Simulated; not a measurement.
# MoP: a trial structure relaxed

Where does MoP go from the start given, structure reported for this formula (P-6m2, No. 187)?

Program: an electronic-structure code. Level of theory: DFT PBE, scalar-relativistic, plane waves, PAW. These are calculated values, not measurements.

## Step 1: Starting point

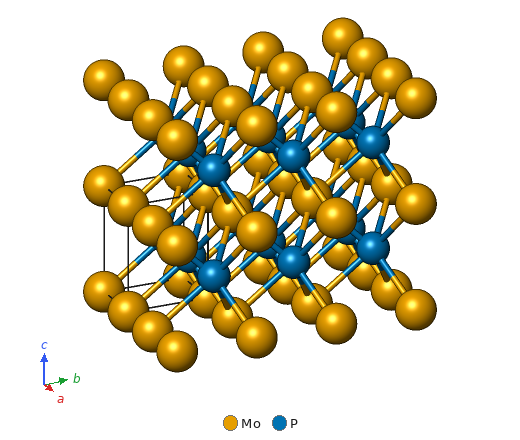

Start, viewed slightly off an axis; molybdenum amber, phosphorus blue. 3×3×2 cells are drawn. Atoms on the faces are drawn again on the opposite ones.

Coordinates:

```
Mo P
1.0
     3.22300    0.00000    0.00000
    -1.61150    2.79120    0.00000
     0.00000    0.00000    3.19100
Mo P
1 1
Direct
  0.00000 0.00000 0.00000
  0.33333 0.66667 0.50000
```

## Step 2: Probe: one point at the start

The input, input.yaml:

```yaml
crystal:
  lattice:
    - [3.2230000535, 0.0, 0.0]
    - [-1.6115000268, 2.7911999227, 0.0]
    - [0.0, 0.0, 3.191]
  atoms:
    - { symbol: Mo, position: [0.0, 0.0, 0.0] }
    - { symbol: P, position: [0.3333333333, 0.6666666667, 0.5] }
basis:
  ecutwfc: 420
kpoints:
  mp_grid: { grid: [6, 6, 6] }
hamiltonian:
  xc: pbe
scf:
  occupations: { method: gaussian, width: 0.1 }
  lower_state_search: "off"
output:
  forces: true
  stress: true
  eigenvalues: true
```

Started as:

```console
$ dft run input.yaml --threads 1 --pin off --max-ram 2560MiB --backend cpu --events-out ev --progress --plain --runs-dir out
```

What it wrote (excerpt; [...] marks lines left out):

```text
[...]
SCF converged after 6 iterations
Free energy (F): -5713.054449 eV
[...]
E sigma→0 (E₀):  -5713.052434 eV
Entropy (-TS):   -0.004032 eV (-2.016 meV/atom)
Fermi energy:    17.338720 eV
[...]
--- Forces (eV/Å), atoms counted from 1 ---
  atom   1  Mo     0.00000000    -0.00000000     0.00000000
  atom   2  P     -0.00000000    -0.00000000     0.00000000
[...]
--- Stress (GPa, compression-positive) ---
        3.067086      -0.000000       0.000000
       -0.000000       3.067086       0.000000
        0.000000       0.000000       2.395211
  P = ⅓ Tr σ = 2.8431 GPa (28.431 kbar)
--- Band table (eV; the first three rows and the last of 28) ---
  k-point 0: bands = ["-43.9286", "-18.0829", "-17.8699", "-17.8699", "3.3358", "13.0865", "13.9631", "13.9631", "16.5545", "17.5363", "17.5363", "21.3923", "21.3923", "22.8138"]
[...]
```

Wall time 1.1 s (1 thread of Arm Neoverse V2, shared host); peak memory 0.27 GiB.

Read-out: pressure 2.8 GPa, largest force 0.00 eV/Å, gap on this mesh none (metal). The gap decides the next run's mesh: 18×18×18 points.

## Step 3: The relaxation

Changes to input.yaml since step 2:

```diff
@@ -11,3 +11,3 @@
 kpoints:
-  mp_grid: { grid: [6, 6, 6] }
+  mp_grid: { grid: [18, 18, 18] }
 hamiltonian:
@@ -16,3 +16,2 @@
   occupations: { method: gaussian, width: 0.1 }
-  lower_state_search: "off"
 output:
@@ -21 +20,6 @@
   eigenvalues: true
+relax:
+  adjacent_minimum: "off"
+  f_tol: 0.01
+  max_steps: 80
+  cell: { stress_tol: 0.05 }
```

Started as:

```console
$ dft run input.yaml --threads 1 --pin off --max-ram 2560MiB --backend cpu --events-out ev --progress --plain --runs-dir out
```

What it wrote:

```text
Warning: RAYON_NUM_THREADS=1 ignored (pool sized by the plan → 1); use --threads N
Engine: dft, aarch64-unknown-linux-gnu
Pseudopotentials: kind: paw
Pseudopotential: Mo, paw, valence charge 14, recommended cutoff 420 eV (normal), Mo.paw
Pseudopotential: P, paw, valence charge 5, recommended cutoff 420 eV (normal), P.paw
Functional definition: PBE
  parameter kappa = 0.804
  parameter beta = 0.06672455060314922
  exchange = pbe_x(kappa = kappa, mu = beta*pi^2/3)
  correlation = pbe_c(beta = beta)
Crystal: 2 atoms, lattice volume = 28.706 Å³
Basis set: ecut = 420 eV, 551 PW (Γ), exchange–correlation on 48×48×48 points (8 copies of the dense FFT grid, shifted against one another)
Bands: 14, of which v1, the nominal top of the filled ones, is band 10 counted from 1 (9 counted from 0)
Symmetry: 12 space group operations
Space group: P-6m2 (ITA 187), of the structure as read, at distance tolerance 3.1e-5 Å
k-points: 370 of 5832 (time reversal used)
Non-local potential: Mo, projectors of the file, l = 0: 3, l = 1: 2, l = 2: 2, l = 3: 1
Non-local potential: P, projectors of the file, l = 0: 2, l = 1: 2, l = 2: 2
PAW form: soft (Blöchl's): semilocal exchange-correlation on the pseudo side does not see the compensation charge
PAW one-centre angular grid: Mo, 590 points (default); XC on 64 Gauss nodes
PAW one-centre angular grid: P, 110 points (default); XC on 64 Gauss nodes
Initial density: superposition of atomic densities (neutral atoms: chi_scale 0, normalization atom), corrected by the library's trained network
Initial wavefunctions: pseudopotential atomic-orbital guess
Functional: x = pbe(κ = 0.804, μ = 0.2195149727645171), c = pbe(β = 0.06672455060314922)
SCF iter   1: F=—  HF=-5713.064952 eV  |F-HF|=—  |Δ(HF+E_count)|=         —  Δρ=6.76e-3  dr2=5.49e-3  ethr=1.77e-3  ⟨swp⟩=5.1  Hψ=30478  notcnv=0
preconditioner: auto → none  [metal: Δε(μ)=0.008 eV  Ē_g=8.824 eV  σ=0.100 eV  W_gap=0.05  n_scr=8 (ndim 8)  ℏωp=23.0 eV  f_vac=0.000  D(μ)=0.74/eV (n_scr^D=2)  sad-step TF]
SCF iter   2: F=—  HF=-5713.066008 eV  |F-HF|=—  |Δ(HF+E_count)|=   1.06e-3  Δρ=4.00e-3  dr2=2.33e-3  ethr=2.89e-5  ⟨swp⟩=1.1  Hψ=8172  notcnv=0
SCF iter   3: F=—  HF=-5713.066571 eV  |F-HF|=—  |Δ(HF+E_count)|=   5.63e-4  Δρ=2.88e-4  dr2=1.35e-5  ethr=1.22e-5  ⟨swp⟩=2.1  Hψ=7098  notcnv=0
SCF iter   4: F=—  HF=-5713.066572 eV  |F-HF|=—  |Δ(HF+E_count)|=   1.22e-6  Δρ=6.56e-5  dr2=8.40e-7  ethr=7.12e-8  ⟨swp⟩=2.0  Hψ=8282  notcnv=0
iter 5 did not close the SCF: its close was put off for the readings that it lacked (scf_convergence_deferred on its scf_iter line)
SCF iter   5: F=-5713.066572 eV  HF=-5713.066572 eV  |F-HF|=8.52e-9  |Δ(HF+E_count)|=   1.47e-7  Δρ=1.43e-5  dr2=4.93e-8  ethr=4.42e-9  ⟨swp⟩=2.7  Hψ=7813  notcnv=0
SCF iter   6: F=-5713.066572 eV  HF=-5713.066572 eV  |F-HF|=4.56e-10  |Δ(HF+E_count)|=   9.65e-9  Δρ=2.55e-6  dr2=1.45e-9  ethr=2.60e-10  ⟨swp⟩=3.4  Hψ=19280  notcnv=0
SCF 1 converged in 6 iterations: F = -5713.066572 eV  dr2 = 1.45e-9
relax step   1: F+E_penalty+E_count = -5713.06657224 eV  Δ(F+E_penalty+E_count) = +0.000e0 eV  max|allowed force component| = 1.850e-17 eV/Å  Δτ_max = 0.0000 Å  P = +2.668 GPa  Ω = 28.706 Å³  (6 SCF iters, dr2 threshold 1.00e-7 eV, accepted)
Crystal: 2 atoms, lattice volume = 29.195 Å³
Basis set: ecut = 420 eV, 599 PW (Γ), exchange–correlation on 48×48×48 points (8 copies of the dense FFT grid, shifted against one another)
Initial density: handed on by an earlier stage of this run
Initial wavefunctions: those handed on with the density
iter 1 solved again at ethr=3.09e-6 eV; its pass at ethr=3.10e-3 eV (dr2=5.86e-4 eV) is discarded
SCF iter   1: F=—  HF=-5713.068587 eV  |F-HF|=—  |Δ(HF+E_count)|=         —  Δρ=1.50e-3  dr2=6.51e-4  ethr=3.09e-6  ⟨swp⟩=2.0  Hψ=35745  notcnv=0
preconditioner: auto → none  [metal: Δε(μ)=0.005 eV  Ē_g=8.703 eV  σ=0.100 eV  W_gap=0.03  n_scr=8 (ndim 8)  ℏωp=22.8 eV  f_vac=0.000  D(μ)=0.82/eV (n_scr^D=8)]
SCF iter   2: F=—  HF=-5713.068456 eV  |F-HF|=—  |Δ(HF+E_count)|=   1.31e-4  Δρ=6.66e-4  dr2=9.75e-5  ethr=3.09e-6  ⟨swp⟩=2.1  Hψ=7139  notcnv=0
SCF iter   3: F=—  HF=-5713.068449 eV  |F-HF|=—  |Δ(HF+E_count)|=   6.50e-6  Δρ=1.46e-4  dr2=3.63e-6  ethr=5.13e-7  ⟨swp⟩=1.8  Hψ=6857  notcnv=0
iter 4 did not close the SCF: its close was put off for the readings that it lacked (scf_convergence_deferred on its scf_iter line)
SCF iter   4: F=-5713.068450 eV  HF=-5713.068450 eV  |F-HF|=1.43e-8  |Δ(HF+E_count)|=   3.74e-7  Δρ=1.54e-5  dr2=2.71e-8  ethr=1.91e-8  ⟨swp⟩=2.1  Hψ=7252  notcnv=0
iter 5 did not close the SCF: its close was put off for the readings that it lacked (scf_convergence_deferred on its scf_iter line)
SCF iter   5: F=-5713.068450 eV  HF=-5713.068450 eV  |F-HF|=3.14e-10  |Δ(HF+E_count)|=   2.20e-8  Δρ=2.46e-6  dr2=6.31e-10  ethr=1.43e-10  ⟨swp⟩=2.3  Hψ=8190  notcnv=0
SCF iter   6: F=-5713.068450 eV  HF=-5713.068450 eV  |F-HF|=3.37e-11  |Δ(HF+E_count)|=  4.98e-10  Δρ=3.95e-7  dr2=4.25e-11  ethr=3.32e-12  ⟨swp⟩=1.1  Hψ=14993  notcnv=0
SCF 2 converged in 6 iterations: F = -5713.068450 eV  dr2 = 4.25e-11
relax step   2: F+E_penalty+E_count = -5713.06844987 eV  Δ(F+E_penalty+E_count) = -1.878e-3 eV  max|allowed force component| = 1.850e-17 eV/Å  Δτ_max = 0.0000 Å  P = -0.746 GPa  Ω = 29.195 Å³  energy of the carried Pulay correction = -1.160e-4 eV  (6 SCF iters, dr2 threshold 2.00e-7 eV, accepted)
Crystal: 2 atoms, lattice volume = 29.064 Å³
Basis set: ecut = 420 eV, 575 PW (Γ), exchange–correlation on 48×48×48 points (8 copies of the dense FFT grid, shifted against one another)
iter 1 solved again at ethr=6.83e-7 eV; its pass at ethr=3.10e-3 eV (dr2=1.30e-4 eV) is discarded
SCF iter   1: F=—  HF=-5713.069528 eV  |F-HF|=—  |Δ(HF+E_count)|=         —  Δρ=7.16e-4  dr2=1.33e-4  ethr=6.83e-7  ⟨swp⟩=2.8  Hψ=34864  notcnv=0
preconditioner: auto → none  [metal: Δε(μ)=0.010 eV  Ē_g=8.733 eV  σ=0.100 eV  W_gap=0.06  n_scr=8 (ndim 8)  ℏωp=22.8 eV  f_vac=0.000  D(μ)=0.80/eV (n_scr^D=2)]
SCF iter   2: F=—  HF=-5713.069492 eV  |F-HF|=—  |Δ(HF+E_count)|=   3.60e-5  Δρ=2.89e-4  dr2=1.35e-5  ethr=6.83e-7  ⟨swp⟩=2.5  Hψ=7645  notcnv=0
SCF iter   3: F=—  HF=-5713.069492 eV  |F-HF|=—  |Δ(HF+E_count)|=   6.08e-7  Δρ=8.13e-5  dr2=9.22e-7  ethr=7.12e-8  ⟨swp⟩=1.1  Hψ=5341  notcnv=0
iter 4 did not close the SCF: its close was put off for the readings that it lacked (scf_convergence_deferred on its scf_iter line)
SCF iter   4: F=-5713.069492 eV  HF=-5713.069492 eV  |F-HF|=8.22e-10  |Δ(HF+E_count)|=   9.56e-8  Δρ=5.80e-6  dr2=3.97e-9  ethr=4.85e-9  ⟨swp⟩=1.7  Hψ=6424  notcnv=0
iter 5 did not close the SCF: its close was put off for the readings that it lacked (scf_convergence_deferred on its scf_iter line)
SCF iter   5: F=-5713.069492 eV  HF=-5713.069492 eV  |F-HF|=9.09e-12  |Δ(HF+E_count)|=   2.41e-9  Δρ=6.77e-7  dr2=6.04e-11  ethr=2.09e-11  ⟨swp⟩=2.2  Hψ=8169  notcnv=0
SCF iter   6: F=-5713.069492 eV  HF=-5713.069492 eV  |F-HF|=9.09e-13  |Δ(HF+E_count)|=  2.46e-11  Δρ=8.74e-8  dr2=1.61e-12  ethr=1.00e-12  ⟨swp⟩=1.0  Hψ=13449  notcnv=0
SCF 3 converged in 6 iterations: F = -5713.069492 eV  dr2 = 1.61e-12
relax step   3: F+E_penalty+E_count = -5713.06949186 eV  Δ(F+E_penalty+E_count) = -1.042e-3 eV  max|allowed force component| = 0.000e0 eV/Å  Δτ_max = 0.0000 Å  P = -0.014 GPa  Ω = 29.064 Å³  energy of the carried Pulay correction = -8.719e-5 eV  (6 SCF iters, dr2 threshold 2.00e-7 eV, accepted)
Initial wavefunctions: pseudopotential atomic-orbital guess (no wavefunctions were taken with the density)
iter 1 solved again at ethr=2.22e-8 eV; its pass at ethr=3.10e-3 eV (dr2=4.22e-6 eV) is discarded
SCF iter   1: F=—  HF=-5713.069577 eV  |F-HF|=—  |Δ(HF+E_count)|=         —  Δρ=6.47e-5  dr2=4.21e-8  ethr=2.22e-8  ⟨swp⟩=3.2  Hψ=45928  notcnv=0
preconditioner: auto → none  [metal: Δε(μ)=0.009 eV  Ē_g=8.732 eV  σ=0.100 eV  W_gap=0.05  n_scr=8 (ndim 8)  ℏωp=22.8 eV  f_vac=0.000  D(μ)=0.79/eV (n_scr^D=2)]
SCF iter   2: F=—  HF=-5713.069579 eV  |F-HF|=—  |Δ(HF+E_count)|=   2.44e-6  Δρ=3.22e-5  dr2=9.47e-9  ethr=2.21e-10  ⟨swp⟩=1.8  Hψ=6572  notcnv=0
SCF iter   3: F=—  HF=-5713.069580 eV  |F-HF|=—  |Δ(HF+E_count)|=   8.14e-7  Δρ=1.62e-6  dr2=1.43e-10  ethr=4.98e-11  ⟨swp⟩=2.0  Hψ=8695  notcnv=0
iter 4 did not close the SCF: its close was put off for the readings that it lacked (scf_convergence_deferred on its scf_iter line)
SCF iter   4: F=-5713.069580 eV  HF=-5713.069580 eV  |F-HF|=3.09e-11  |Δ(HF+E_count)|=   1.80e-9  Δρ=2.61e-7  dr2=5.09e-12  ethr=1.00e-12  ⟨swp⟩=2.9  Hψ=8565  notcnv=0
iter 5 did not close the SCF: its close was put off for the readings that it lacked (scf_convergence_deferred on its scf_iter line)
SCF iter   5: F=-5713.069580 eV  HF=-5713.069580 eV  |F-HF|=2.73e-12  |Δ(HF+E_count)|=  3.27e-11  Δρ=2.16e-8  dr2=9.46e-14  ethr=1.00e-12  ⟨swp⟩=1.0  Hψ=5180  notcnv=0
iter 6 did not close the SCF: its close was put off for the readings that it lacked (scf_convergence_deferred on its scf_iter line)
SCF iter   6: F=-5713.069580 eV  HF=-5713.069580 eV  |F-HF|=1.82e-12  |Δ(HF+E_count)|=    0.00e0  Δρ=4.23e-9  dr2=2.59e-15  ethr=1.00e-12  ⟨swp⟩=1.0  Hψ=5180  notcnv=0
iter 7 did not close the SCF: its close was put off for the readings that it lacked (scf_convergence_deferred on its scf_iter line)
SCF iter   7: F=-5713.069580 eV  HF=-5713.069580 eV  |F-HF|=0.00e0  |Δ(HF+E_count)|=  1.82e-12  Δρ=1.04e-9  dr2=1.78e-16  ethr=1.00e-12  ⟨swp⟩=1.0  Hψ=5180  notcnv=0
SCF iter   8: F=-5713.069580 eV  HF=-5713.069580 eV  |F-HF|=3.64e-12  |Δ(HF+E_count)|=  2.73e-12  Δρ=2.21e-10  dr2=4.47e-18  ethr=1.00e-12  ⟨swp⟩=2.0  Hψ=13113  notcnv=0
SCF 4 converged in 8 iterations: F = -5713.069580 eV  dr2 = 4.47e-18
relax step   4: F+E_penalty+E_count = -5713.06957984 eV  Δ(F+E_penalty+E_count) = -8.798e-5 eV  max|allowed force component| = 2.776e-17 eV/Å  Δτ_max = 0.0000 Å  P = -0.013 GPa  Ω = 29.064 Å³  stress off target by 2.65e-2 GPa  SCF on the basis re-selected at this cell (its energy is not comparable with the rows above)  (8 SCF iters)
basis re-selected at this cell: Δ(F+E_penalty+E_count) = -8.798e-5 eV, ΔP = +0.001 GPa vs the last step (what re-selecting the basis moved, of the pressure what is left beyond the Pulay correction that the steps carried, after the strain that the cell walked since its last selection, with what the two solves' SCF thresholds leave and, on support functions, any second-order correction that the steps lacked; it is no measure of the basis error at this ecutwfc). This SCF's stress stands 2.65e-2 GPa from its target on what of the cell is left free (relax.cell.stress_tol is 5.00e-2 GPa) and its largest allowed force component is 2.78e-17 eV/Å (relax.f_tol is 1.00e-2 eV/Å): within both
SCF converged after 8 iterations
Free energy (F): -5713.069580 eV
Harris-Foulkes:  -5713.069580 eV  (|F-HF|=3.64e-12)
Internal energy: -5713.065614 eV  (E = F + TS)
E sigma→0 (E₀):  -5713.067597 eV
Entropy (-TS):   -0.003966 eV (-1.983 meV/atom)
Fermi energy:    16.989272 eV
--- Per-component energies (eV) ---
  E_band       = -67.020389
  E_kinetic    = 516.619439
  E_local      = -1034.904359  (includes V_loc(G=0)·N_el)
  E_nonlocal   = 176.229799
  E_hartree    = 359.763662
  E_xc         = -247.240203
  E_vxc        = -292.865601  (∫ρ·V_xc dr)
  E_paw        = -3770.775575  (= ΣΔE_a)
  E_vpaw       = -151.627045  (= ΣTr[D̂ρ^β])
  E_aug_tail   = 0.000053  (compensation charges beyond the density's cutoff)
  E_ewald      = -1712.758431
  E_smearing   = -0.003966  (= −TS)
  E_closure    = -0.000000  (closes the sum)
  Σ components = -5713.069580   (vs F -5713.069580, Δ=0.00e0)
--- Forces (eV/Å), atoms counted from 1 ---
  atom   1  Mo     0.00000000    -0.00000000     0.00000000
  atom   2  P      0.00000000    -0.00000000     0.00000000
  max |Σ_I F_I| component: 1.67e-16 eV/Å
--- Stress (GPa, compression-positive) ---
       -0.026538       0.000000       0.000000
        0.000000      -0.026538       0.000000
        0.000000       0.000000       0.013783
  P = ⅓ Tr σ = -0.0131 GPa (-0.131 kbar)
--- Band table (eV; the first three rows and the last of 370) ---
  k-point 0: bands = ["-44.1991", "-18.3389", "-18.1469", "-18.1469", "3.1661", "12.9070", "13.7210", "13.7210", "16.3318", "17.2759", "17.2759", "21.0763", "21.0763", "22.4828"]
  k-point 1: bands = ["-44.1985", "-18.3477", "-18.1462", "-18.1462", "3.2159", "12.8472", "13.7446", "13.7446", "16.3008", "17.1421", "17.1421", "21.1865", "21.1865", "22.5277"]
  k-point 2: bands = ["-44.1968", "-18.3730", "-18.1439", "-18.1439", "3.3633", "12.6473", "13.8134", "13.8134", "16.2630", "16.8077", "16.8077", "21.4059", "21.4059", "22.6545"]
  k-point 369: bands = ["-44.1470", "-18.5439", "-18.3459", "-18.3184", "6.2304", "10.2173", "11.3426", "13.7908", "15.7234", "18.5319", "20.2096", "21.1310", "21.2469", "21.8898"]
--- Relaxed structure (3 steps of the walk, 3 accepted, 1 SCFs on fresh bases) ---
  F+E_penalty+E_count = -5713.06957984 eV   max|allowed force component| = 2.776e-17 eV/Å   (the final SCF, on the basis selected at the relaxed cell)
  cell:  # Å, volume = 29.0642 Å³
    - [3.240721053581509, 2.9026271530578064e-11, 0.0]
    - [-1.620360526815892, 2.806546758966145, 0.0]
    - [0.0, 0.0, 3.195545844943565]
  atoms:
    - { symbol: Mo, position: [0.0, -3.7007434155248937e-17, 0.0] }
    - { symbol: P, position: [0.33333333333333337, 0.6666666666666666, 0.49999999999999994] }
```

Run time: 58 s. Hardware: 1 thread of Arm Neoverse V2, shared host; peak memory 0.47 GiB.

Step by step:

| step | E - E(step 1) (eV/cell) | largest force component (eV/Å) | pressure (GPa) | volume (Å³) |
| --- | --- | --- | --- | --- |
| 1 | 0.0000 | 0.0000 | 2.67 | 28.71 |
| 2 | -0.0019 | 0.0000 | -0.75 | 29.20 |
| 3 | -0.0029 | 0.0000 | -0.01 | 29.06 |
| 4 | -0.0030 | 0.0000 | -0.01 | 29.06 |

Step 1 is the start. Step 4 repeats the geometry before it on a plane-wave basis chosen anew for that cell, so its energy need not be comparable with the rows above.

|  | before | after | change |
| --- | --- | --- | --- |
| a (Å) | 3.223 | 3.241 | +0.5 % |
| b (Å) | 3.223 | 3.241 | +0.5 % |
| c (Å) | 3.191 | 3.196 | +0.1 % |
| volume (Å³/atom) | 14.35 | 14.53 | +1.2 % |
| shortest distance (Å) | 2.451 | 2.460 | +0.4 % |
| space group (0.01 Å) | P-6m2 | P-6m2 | same |

Forces and stress were held to the start's 12 operations: a distortion of lower symmetry was not tested.

## Step 4: Variant: preconditioner ldos

Changes to input.yaml since step 3:

```diff
@@ -16,6 +16,7 @@
   occupations: { method: gaussian, width: 0.1 }
+  mixing: { preconditioner: ldos }
 output:
   forces: true
+  eigenvalues: true
   stress: true
-  eigenvalues: true
 relax:
```

Started as:

```console
$ dft run input.yaml --threads 1 --pin off --max-ram 2560MiB --backend cpu --events-out ev --progress --plain --runs-dir out
```

What it wrote (excerpt; [...] marks lines left out):

```text
Warning: RAYON_NUM_THREADS=1 ignored (pool sized by the plan → 1); use --threads N
[...]
[... 4 set-up lines as earlier in the session ...]
[...]
Crystal: 2 atoms, lattice volume = 28.706 Å³
Basis set: ecut = 420 eV, 551 PW (Γ), exchange–correlation on 48×48×48 points (8 copies of the dense FFT grid, shifted against one another)
Bands: 14, of which v1, the nominal top of the filled ones, is band 10 counted from 1 (9 counted from 0)
[... 2 set-up lines as earlier in the session ...]
k-points: 370 of 5832 (time reversal used)
[...]
  atom   2  P      0.00000000    -0.00000000     0.00000000
[...]
--- Stress (GPa, compression-positive) ---
       -0.026404       0.000000       0.000000
        0.000000      -0.026404       0.000000
        0.000000       0.000000       0.013968
  P = ⅓ Tr σ = -0.0129 GPa (-0.129 kbar)
--- Band table (eV; the first three rows and the last of 370) ---
  k-point 0: bands = ["-44.1991", "-18.3389", "-18.1469", "-18.1469", "3.1661", "12.9070", "13.7210", "13.7210", "16.3318", "17.2760", "17.2760", "21.0763", "21.0763", "22.4828"]
[...]
--- Relaxed structure (3 steps of the walk, 3 accepted, 1 SCFs on fresh bases) ---
  F+E_penalty+E_count = -5713.06957985 eV   max|allowed force component| = 2.776e-17 eV/Å   (the final SCF, on the basis selected at the relaxed cell)
  cell:  # Å, volume = 29.0642 Å³
    - [3.2407203812386762, 2.9026265660748756e-11, 0.0]
    - [-1.6203601906444756, 2.806546176700171, 0.0]
    - [0.0, 0.0, 3.1955450702343446]
  atoms:
    - { symbol: Mo, position: [0.0, -3.7007434155248937e-17, 0.0] }
    - { symbol: P, position: [0.33333333333333337, 0.6666666666666666, 0.5] }
```

Run time: 57 s. Hardware: 1 thread of Arm Neoverse V2, shared host; peak memory 0.46 GiB.

```csv
run,ending,energy change,pressure (GPa),gap (eV),force (eV/Å),cycles,time
step 3,converged,0,0.0,0.00,0.00,-,58 s
variant,converged,0.0 meV/atom,0.0,0.00,0.00,-,57 s
```

With the changed mixing the energy agrees within 0.5 meV/atom.

## Step 5: Results

Formation energies count from the elements, computed with the same settings in runs not shown here.

| quantity | value |
| --- | --- |
| cell | a = 3.241 Å, b = 3.241 Å, c = 3.196 Å, α = 90.00°, β = 90.00°, γ = 120.00° |
| space group | P-6m2 (No. 187) |
| volume | 14.53 Å³/atom |
| gap on the mesh | none (metal) |
| formation energy from the elements | -0.685 eV/atom |

In words: The space group stayed P-6m2, and from the first guess the volume went from 14.35 to 14.53 Å³/atom. With -0.69 eV/atom it lies under the elements, which doesn't yet make it stable against other compounds of them.
